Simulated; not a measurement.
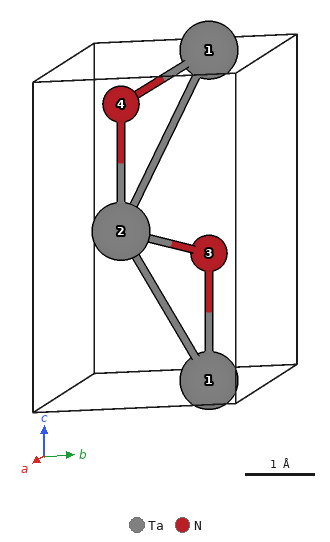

**Figure 1.** The structure (ball-and-stick view of the cell of the calculation, seen slightly off an axis; atoms are numbered from 1 in the order of the input). An atom can appear more than once, as a periodic image.

# Field-gradient calculation, with input and output: TaN

TaN (4 atoms in the cell), computed with DFT, PBEsol, PAW with the program's default frozen-core files, scalar-relativistic, no spin polarisation.

The structure derives from an entry of the Crystallography Open Database. Its volume is 0.98 times that of the source entry. It belongs to a series of runs on one base structure; here: volume scaled by 0.98, PAW files. Figures and captions count atoms from 1; the log counts them from 0 in places.

The program's output:
```
Ta: output.efg is read without spin–orbit coupling, which moves field gradients at and beside such atoms by some per cent and up to a factor of two; PAW files take it under magnetization.noncollinear and magnetization.spin_orbit
Engine: dft, x86_64-unknown-linux-gnu
Pseudopotentials: kind: paw
Pseudopotential: Ta, paw, valence charge 13, recommended cutoff 420 eV (normal), Ta.paw
Pseudopotential: N, paw, valence charge 5, recommended cutoff 420 eV (normal), N.paw
Functional definition: PBEsol
  exchange = pbesol_x
  correlation = pbesol_c
Crystal: 4 atoms, lattice volume = 39.002 Å³
Basis set: ecut = 420 eV, 737 PW (Γ), exchange–correlation on 48×48×72 points (8 copies of the dense FFT grid, shifted against one another)
Bands: 22, of which v1, the nominal top of the filled ones, is band 18 counted from 1 (17 counted from 0)
Symmetry: 12 space group operations
Space group: P63mc (ITA 186), of the structure as read, at distance tolerance 3.4e-5 Å
k-points: 36 of 405 (time reversal used)
Non-local potential: Ta, projectors of the file, l = 0: 3, l = 1: 2, l = 2: 2, l = 3: 1
Non-local potential: N, projectors of the file, l = 0: 2, l = 1: 2, l = 2: 1
PAW form: soft (Blöchl's): semilocal exchange-correlation on the pseudo side does not see the compensation charge
PAW frozen core: Ta, regenerated for the run's functional, and the local potential with it (the file was generated under x = pbe(κ = 0.804, μ = 0.2195149727645171), c = pbe(β = 0.06672455060314922))
PAW frozen core: N, regenerated for the run's functional, and the local potential with it (the file was generated under x = pbe(κ = 0.804, μ = 0.2195149727645171), c = pbe(β = 0.06672455060314922))
PAW one-centre angular grid: Ta, 590 points (default); XC on 64 Gauss nodes
PAW one-centre angular grid: N, 110 points (default); XC on 64 Gauss nodes
Initial density: superposition of atomic densities (neutral atoms: chi_scale 0, normalization atom), corrected by the library's trained network
Initial wavefunctions: pseudopotential atomic-orbital guess
Functional: x = pbesol(κ = 0.804, μ = 0.12345679012345678), c = pbesol(β = 0.046)
SCF iter   1: F=—  HF=-20368.115558 eV  |F-HF|=—  |Δ(HF+E_count)|=         —  Δρ=3.61e-2  dr2=4.82e-1  ethr=1.77e-3  ⟨swp⟩=5.9  Hψ=3789  notcnv=0
preconditioner: auto → Kerker (q_TF=auto, 2.692 Å⁻¹)  [metal: Δε(μ)=0.005 eV  Ē_g=10.233 eV  σ=0.010 eV  W_gap=0.13  n_scr=10 (ndim 8)  ℏωp=26.6 eV  f_vac=0.000  D(μ)=4.67/eV (n_scr^D=66)]
SCF iter   2: F=—  HF=-20367.989540 eV  |F-HF|=—  |Δ(HF+E_count)|=   1.26e-1  Δρ=8.53e-3  dr2=2.47e-2  ethr=1.34e-3  ⟨swp⟩=2.1  Hψ=1384  notcnv=0  defer=3
SCF iter   3: F=—  HF=-20367.983959 eV  |F-HF|=—  |Δ(HF+E_count)|=   5.58e-3  Δρ=3.57e-3  dr2=3.30e-3  ethr=6.85e-5  ⟨swp⟩=2.0  Hψ=1206  notcnv=0  defer=3
SCF iter   4: F=—  HF=-20367.983366 eV  |F-HF|=—  |Δ(HF+E_count)|=   5.93e-4  Δρ=5.09e-4  dr2=7.59e-5  ethr=9.18e-6  ⟨swp⟩=2.8  Hψ=1263  notcnv=0  defer=3
SCF iter   5: F=—  HF=-20367.983358 eV  |F-HF|=—  |Δ(HF+E_count)|=   7.36e-6  Δρ=1.30e-4  dr2=4.04e-6  ethr=2.11e-7  ⟨swp⟩=2.6  Hψ=1358  notcnv=0  defer=3
SCF iter   6: F=—  HF=-20367.983357 eV  |F-HF|=—  |Δ(HF+E_count)|=   8.16e-7  Δρ=2.37e-5  dr2=1.24e-7  ethr=1.12e-8  ⟨swp⟩=2.0  Hψ=1138  notcnv=0  defer=3
SCF iter   7: F=-20367.983357 eV  HF=-20367.983357 eV  |F-HF|=4.69e-10  |Δ(HF+E_count)|=   1.13e-9  Δρ=2.90e-6  dr2=2.15e-9  ethr=2.78e-10  ⟨swp⟩=8.8  Hψ=4924  notcnv=0
SCF 1 converged in 7 iterations: F = -20367.983357 eV  dr2 = 2.15e-9
  greatest PAW one-centre occupation: 1.000 electrons in one spin orbital (limit 2), on the Ta atom at site 0 (counted from 0), in its partial waves of l = 0
SCF converged after 7 iterations
Free energy (F): -20367.983357 eV
Harris-Foulkes:  -20367.983357 eV  (|F-HF|=4.69e-10)
Internal energy: -20367.982122 eV  (E = F + TS)
E sigma→0 (E₀):  -20367.982740 eV
Entropy (-TS):   -0.001236 eV (-0.309 meV/atom)
Fermi energy:    23.027537 eV
--- Per-component energies (eV) ---
  E_band       = -36.022498
  E_kinetic    = 1046.248880
  E_local      = -1323.294865  (includes V_loc(G=0)·N_el)
  E_nonlocal   = 141.124651
  E_hartree    = 479.131356
  E_xc         = -566.272222
  E_vxc        = -576.726145  (∫ρ·V_xc dr)
  E_paw        = -16800.641286  (= ΣΔE_a)
  E_vpaw       = -281.638050  (= ΣTr[D̂ρ^β])
  E_aug_tail   = 0.000563  (compensation charges beyond the density's cutoff)
  E_ewald      = -3344.762691
  E_core_change = 0.483491  (= ΣΔE_core)
  E_smearing   = -0.001236  (= −TS)
  E_closure    = 0.000000  (closes the sum)
  Σ components = -20367.983357   (vs F -20367.983357, Δ=0.00e0)
--- Forces (eV/Å), atoms counted from 1 ---
  atom   1  Ta     0.00000000     0.00000000     2.34690210
  atom   2  Ta    -0.00000000    -0.00000000     2.34690210
  atom   3  N      0.00000000     0.00000000    -2.34688947
  atom   4  N     -0.00000000     0.00000000    -2.34688947
  max |Σ_I F_I| component: 2.53e-5 eV/Å
--- Stress (GPa, compression-positive) ---
      149.877842       0.000000       0.000000
        0.000000     149.877842      -0.000000
        0.000000      -0.000000     123.027782
  P = ⅓ Tr σ = 140.9278 GPa (1409.278 kbar)
--- PAW observables at the nuclei: V_zz in 10²¹ V/m², potentials from the cell's mean, atoms counted from 1 ---
  atom   1  Ta V_zz =   +12.978452   η = 0.0000   by run symmetry: allowed
            electrostatic potential = -14506.149199 V   contact ρ = 8144231.926147 e/Å³
  atom   2  Ta V_zz =   +12.978452   η = 0.0000   by run symmetry: allowed
            electrostatic potential = -14506.149199 V   contact ρ = 8144231.926147 e/Å³
  atom   3  N  V_zz =    +1.036222   η = 0.0000   by run symmetry: allowed
            electrostatic potential = -532.702985 V   contact ρ = 1405.080911 e/Å³
  atom   4  N  V_zz =    +1.036222   η = 0.0000   by run symmetry: allowed
            electrostatic potential = -532.702985 V   contact ρ = 1405.080911 e/Å³
--- Band table (eV; the first three rows and the last of 36) ---
  k-point 0: bands = ["-45.1919", "-45.0852", "-13.0807", "-11.8971", "-11.8971", "-11.6900", "-11.6900", "-11.6113", "3.7080", "5.3504", "14.0468", "14.0468", "14.3935", "15.0454", "15.0454", "15.4730", "22.1441", "22.1441", "22.7120", "25.2208", "25.7447", "25.7447"]
  k-point 1: bands = ["-45.1818", "-45.0955", "-12.9552", "-11.8776", "-11.8776", "-11.7695", "-11.7101", "-11.7101", "3.9618", "5.3009", "14.1077", "14.1077", "14.1282", "14.9102", "14.9102", "14.9330", "22.5306", "22.5306", "23.2490", "25.6189", "25.6703", "25.6703"]
  k-point 2: bands = ["-45.1553", "-45.1223", "-12.6139", "-12.1628", "-11.8263", "-11.8263", "-11.7623", "-11.7623", "4.5440", "5.0630", "13.8040", "14.0758", "14.2994", "14.2994", "14.6025", "14.6025", "23.5764", "23.5764", "24.3562", "24.8897", "24.8897", "25.3704"]
  k-point 35: bands = ["-45.0619", "-45.0619", "-12.9952", "-12.9952", "-12.5101", "-12.3860", "-11.9364", "-11.9364", "6.4639", "6.4639", "14.2248", "14.2248", "14.8203", "15.7403", "16.8225", "16.8225", "20.7314", "21.2344", "24.4546", "24.4546", "25.8466", "26.3501"]
```

File rho_z.tsv:
```
# z_ang	rho[e/angstrom^3]
# format = dft-planar-average/11
# lattice	3.029530668	0.000000000	0.000000000
# lattice	-1.514765334	2.623650520	0.000000000
# lattice	0.000000000	0.000000000	4.906844639
# sites	4
# site	73	-0.000000000	1.749100347	0.000000000
# site	73	1.514765334	0.874550173	2.453422319
# site	7	-0.000000000	1.749100347	1.889135186
# site	7	1.514765334	0.874550173	4.342557505
0.000000	1.448067e0
0.136301	1.334116e0
0.272602	1.181990e0
0.408904	9.729048e-1
0.545205	7.314308e-1
0.681506	5.162500e-1
0.817807	3.750105e-1
0.954109	3.190514e-1
1.090410	3.301551e-1
1.226711	3.888645e-1
1.363012	4.941394e-1
1.499314	6.490337e-1
1.635615	8.503958e-1
1.771916	1.084485e0
1.908217	1.320580e0
2.044519	1.502590e0
2.180820	1.575560e0
2.317121	1.540034e0
2.453422	1.448067e0
2.589724	1.334116e0
2.726025	1.181990e0
2.862326	9.729048e-1
2.998627	7.314308e-1
3.134929	5.162500e-1
3.271230	3.750105e-1
3.407531	3.190514e-1
3.543832	3.301551e-1
3.680133	3.888645e-1
3.816435	4.941394e-1
3.952736	6.490337e-1
4.089037	8.503958e-1
4.225338	1.084485e0
4.361640	1.320580e0
4.497941	1.502590e0
4.634242	1.575560e0
4.770543	1.540034e0
```

File v_z.tsv:
```
# z_ang	v_es[eV]	v_tot[eV]
# format = dft-planar-average/11
# xc	pbesol
# density_cutoff_ev	1680
# datasets	Ta=:simpson_from_first_knot:soft:shift=-1016877	N=:simpson_from_first_knot:soft:shift=-194789
# lattice	3.029530668	0.000000000	0.000000000
# lattice	-1.514765334	2.623650520	0.000000000
# lattice	0.000000000	0.000000000	4.906844639
# sites	4
# site	73	-0.000000000	1.749100347	0.000000000
# site	73	1.514765334	0.874550173	2.453422319
# site	7	-0.000000000	1.749100347	1.889135186
# site	7	1.514765334	0.874550173	4.342557505
0.000000	9.572406e-2	-1.666125e1
0.136301	2.200149e0	-1.392266e1
0.272602	4.700434e0	-1.053554e1
0.408904	7.649677e0	-6.495426e0
0.545205	1.083155e1	-2.124086e0
0.681506	1.383408e1	1.991928e0
0.817807	1.641665e1	5.337581e0
0.954109	1.835103e1	7.491047e0
1.090410	1.936903e1	8.447568e0
1.226711	1.896728e1	7.708788e0
1.363012	1.689583e1	4.996861e0
1.499314	1.345766e1	7.249344e-1
1.635615	9.344366e0	-4.383589e0
1.771916	5.342785e0	-9.435177e0
1.908217	1.978492e0	-1.379658e1
2.044519	-3.958100e-1	-1.694763e1
2.180820	-1.506655e0	-1.851132e1
2.317121	-1.277223e0	-1.834195e1
2.453422	9.572406e-2	-1.666125e1
2.589724	2.200149e0	-1.392266e1
2.726025	4.700434e0	-1.053554e1
2.862326	7.649677e0	-6.495426e0
2.998627	1.083155e1	-2.124086e0
3.134929	1.383408e1	1.991928e0
3.271230	1.641665e1	5.337581e0
3.407531	1.835103e1	7.491047e0
3.543832	1.936903e1	8.447568e0
3.680133	1.896728e1	7.708788e0
3.816435	1.689583e1	4.996861e0
3.952736	1.345766e1	7.249344e-1
4.089037	9.344366e0	-4.383589e0
4.225338	5.342785e0	-9.435177e0
4.361640	1.978492e0	-1.379658e1
4.497941	-3.958100e-1	-1.694763e1
4.634242	-1.506655e0	-1.851132e1
4.770543	-1.277223e0	-1.834195e1
```

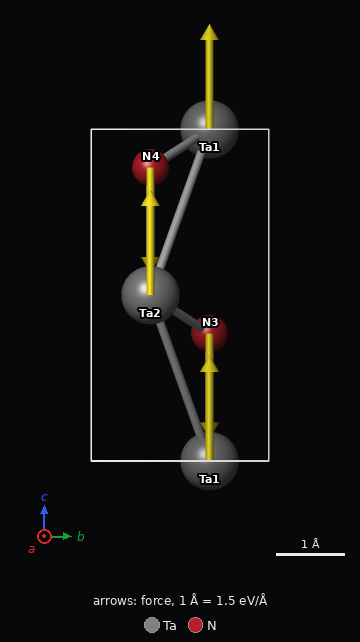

**Figure 2.** Forces on the atoms as yellow arrows (ball-and-stick view of the cell of the calculation, along the a axis; atoms are numbered from 1 in the order of the input). The largest act on Ta1, Ta2 (2.35 eV/Å); N3, N4 (2.35 eV/Å). The geometry is not a stationary point of this energy.

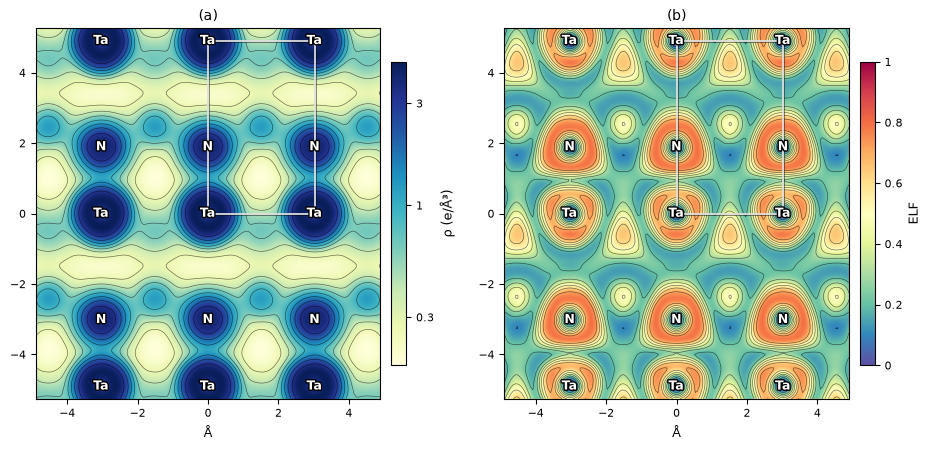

**Figure 3.** (a) valence charge density (pseudo); (b) electron localisation function on the (010) plane of the conventional cell. The section cuts through Ta and N sites. Ta–Ta (3.03 Å): ρ at the midpoint is about 0.46 e/Å³; the ELF is about 0.45 at the midpoint; no localised pair between them. Ta–N (1.89 Å): ρ is about 1.2 e/Å³ halfway; the ELF peaks at about 0.80 in the valence shell of N, 0.6 Å from its nucleus, and drops to about 0.30 between the two atoms (no shared pair; the contact is polar). Away from the nuclei the density in this plane falls to 0.18 e/Å³ at its lowest. The strong features right at Ta lie inside the PAW spheres (semicore, d or f shells) and say nothing about bonding. The plotted fields are those of the smooth pseudo-waves, so they aren't physical inside the PAW spheres.

This output came from the following input.

Input file:
```yaml
crystal:
  lattice:
    - [3.0295306677, 0.0, 0.0]
    - [-1.5147653339, 2.6236505199, 0.0]
    - [0.0, 0.0, 4.9068446386]
  atoms:
    - { symbol: Ta, position: [0.3333333333, 0.6666666667, 0.0] }
    - { symbol: Ta, position: [0.6666666667, 0.3333333333, 0.5] }
    - { symbol: "N", position: [0.3333333333, 0.6666666667, 0.385] }
    - { symbol: "N", position: [0.6666666667, 0.3333333333, 0.885] }
kpoints:
  mp_grid: { grid: [9, 9, 5] }
scf:
  occupations: { method: fermi_dirac, width: 0.01 }
hamiltonian:
  xc: pbesol
  pseudopotentials: { kind: paw }
output:
  forces: true
  stress: true
  eigenvalues: true
  efg: { contact_densities: true }
  write_density: true
  write_potential: true
  elf: true
  volumetric_format: npy
```

Run as:
```bash
dft run input.yaml --threads 1 --pin off --max-ram 6144MiB --backend cpu --events-out ev --progress --plain --runs-dir out
```

Key numbers:

- outcome: converged
- space group (tolerance 0.01 Å): P6₃mc (186)
- electrons treated: 36
- free energy: −20367.9834 eV
- Fermi energy: 23.028 eV
- pressure: 140.93 GPa
- field gradient V_zz (10²¹ V/m²): Ta 12.98, Ta 12.98, N 1.04, N 1.04
- largest force (length of the vector): 2.347 eV/Å
- hardware: 1 thread of Intel Xeon (Granite Rapids), 64 GiB of memory available, shared host
- wall time: 3.2 s
- peak memory: 0.42 GiB

Remarks:

The program warns: the field gradients leave out spin–orbit coupling. Spin–orbit coupling is left out, which matters for Ta. The cell is under a pressure of 141 GPa at this level, so it is not at its volume of zero pressure.
